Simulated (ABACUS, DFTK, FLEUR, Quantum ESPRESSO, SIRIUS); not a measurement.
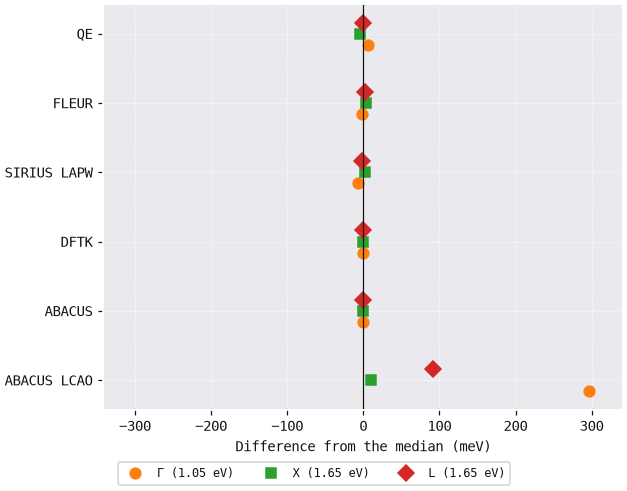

Lowest conduction level at each named k point, counted from the valence-band top at Γ, for zincblende InP, space group F-43m (No. 216), 2 atoms in the primitive cell, volume scaled by a factor 0.94; cubic a = 5.741 Å. Six runs by five programs used PBE (no spin polarisation, no spin-orbit coupling) on the same cell and 8×8×8 k mesh. The plot shows each result less the median of the plane-wave and all-electron runs, which the legend gives.

### How well do the programs agree?

The plane-wave and all-electron programs (FLEUR, DFTK, Quantum ESPRESSO, SIRIUS LAPW and ABACUS) agree within 14 meV at these points. ABACUS LCAO departs by up to +297 meV (at Γ).

| program | kind | valence electrons | Γ (eV) | X (eV) | L (eV) |
| --- | --- | --- | --- | --- | --- |
| ABACUS LCAO | local basis | 18 | 1.347 | 1.661 | 1.740 |
| ABACUS | plane waves | 18 | 1.050 | 1.651 | 1.649 |
| DFTK | plane waves | 18 | 1.050 | 1.651 | 1.649 |
| SIRIUS LAPW | all-electron | – | 1.042 | 1.652 | 1.647 |
| FLEUR | all-electron | – | 1.048 | 1.654 | 1.651 |
| Quantum ESPRESSO | plane waves | 18 | 1.056 | 1.646 | 1.649 |

Settings. PseudoDojo NC SR 0.4.1 PBE standard, DZP LCAO (the cutoffs set its grid) basis, Fermi-Dirac smearing of 0.05 eV (ABACUS 3.10.1). PseudoDojo NC SR 0.4.1 PBE standard, 966 eV cutoff, Fermi-Dirac smearing of 0.05 eV (ABACUS). dojo.nc.sr.pbe.v0_4_1.standard.upf (PBE), 952 eV cutoff, Fermi-Dirac smearing of 0.05 eV (DFTK 0.8.2). all-electron FP-LAPW, Fermi-Dirac smearing of 0.05 eV (SIRIUS). all-electron, Fermi-Dirac smearing of 0.05 eV (FLEUR). SSSP 1.3 efficiency PBE, 748 eV cutoff, Fermi-Dirac smearing of 0.05 eV (Quantum ESPRESSO 7.5).

Spin-orbit coupling is left out, which matters for In. LDA, GGA and most meta-GGA functionals understate gaps. ABACUS LCAO: the atomic orbitals were generated for these runs and aren't a published set. ABACUS LCAO: the basis of atomic orbitals isn't converged, which shifts gaps and empty levels.

Wall times with 2 atoms in the input: PBE single point in Quantum ESPRESSO, 37 s on one thread. Each time covers all that its run computed. The hosts were shared with other jobs, which can slow a run.
